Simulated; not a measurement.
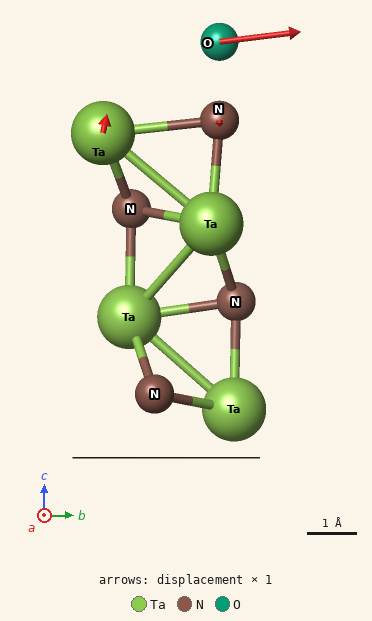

A constrained relaxation of a slab of composition Ta₄N₄O (cut from the P-6m2 phase). The starting structure is drawn; red arrows show the displacements, at their true length.

The picture is a ball-and-stick view of the 2 × 1 repeat of the cell, outlined in the plane, without the vacuum, seen along the a axis.

Case: O put at a hollow N-N site. The slab is the (1 0 1) face of TaN with O on it. 4 atoms are held fixed.

Computed with an electronic-structure code, DFT r2SCAN, scalar-relativistic, plane waves, PAW.

The input:
```yaml
crystal:
  lattice:
    - [2.9361543272, 0.0, 0.0]
    - [-1.4680771636, 3.8453577038, 0.0]
    - [0.0, 0.0, 25.0403695336]
  atoms:
    - { symbol: Ta, position: [0.4321940917, 0.8643881833, 0.3394518595] }
    - { symbol: "N", position: [0.71863291, 0.4372658199, 0.3521479256] }
    - { symbol: Ta, position: [0.1508270016, 0.3016540032, 0.4156282559] }
    - { symbol: "N", position: [0.43726582, 0.8745316399, 0.4283243219] }
    - { symbol: Ta, position: [0.8708234567, 0.741957146, 0.4924420037] }
    - { symbol: "N", position: [0.1562984047, 0.3132134886, 0.5047638314] }
    - { symbol: Ta, position: [0.5805956517, 0.1605545872, 0.5671656726] }
    - { symbol: "N", position: [0.8929302341, 0.785708454, 0.5776552601] }
    - { symbol: O, position: [0.3929302341, 0.785708454, 0.642350791] }
basis:
  ecutwfc: 500
kpoints:
  mp_grid: { grid: [10, 8, 1] }
hamiltonian:
  xc: r2scan
scf:
  occupations: { method: gaussian, width: 0.1 }
output:
  forces: true
  eigenvalues: true
  write_density: true
  write_potential: true
  elf: true
  volumetric_format: npy
relax:
  adjacent_minimum: "off"
  f_tol: 0.03
  max_steps: 70
  constraints: [{ sites: [0, 1, 2, 3] }]
efield:
  axis: 3
  dipole_correction: true
  ramp_width: 0.04
```

Run as
```bash
dft run input.yaml --threads 2 --pin off --max-ram 5120MiB --backend cpu --events-out ev --progress --plain --runs-dir out
```

Describe the change and its energy.

The atom that moves furthest is O9 (1.70 Å at 83° to the normal (+c side)). By element the largest moves are O 1.70 Å, Ta 0.40 Å, N 0.14 Å. The cell doesn't change. Some distances before and after: Ta7–O9 2.371 → 1.702 Å, N6–Ta7 2.224 → 2.544 Å, Ta5–Ta7 2.871 → 3.180 Å, Ta5–Ta7 (another image) 2.915 → 3.131 Å. Among the angles between lasting bonds that change: Ta5–N8–Ta7 85.9° → 100.7°, Ta5–N8–Ta7 79.3° → 91.8°, Ta7–N6–Ta7 82.7° → 70.5°. Over 11 geometry steps the energy falls by 4.458 eV per cell of the calculation. Largest force component left free by the constraints: 4.4 eV/Å at the start, 0.0082 eV/Å at the end. Cost: 17 min on 2 threads of Intel(R) Xeon(R) Platinum 8375C CPU @ 2.90GHz (Ice Lake), on a shared host, peak memory 1.5 GiB.

Limits of the set-up: the periodic images lie only 2.9 Å apart, so the values are limited by the cell's size.
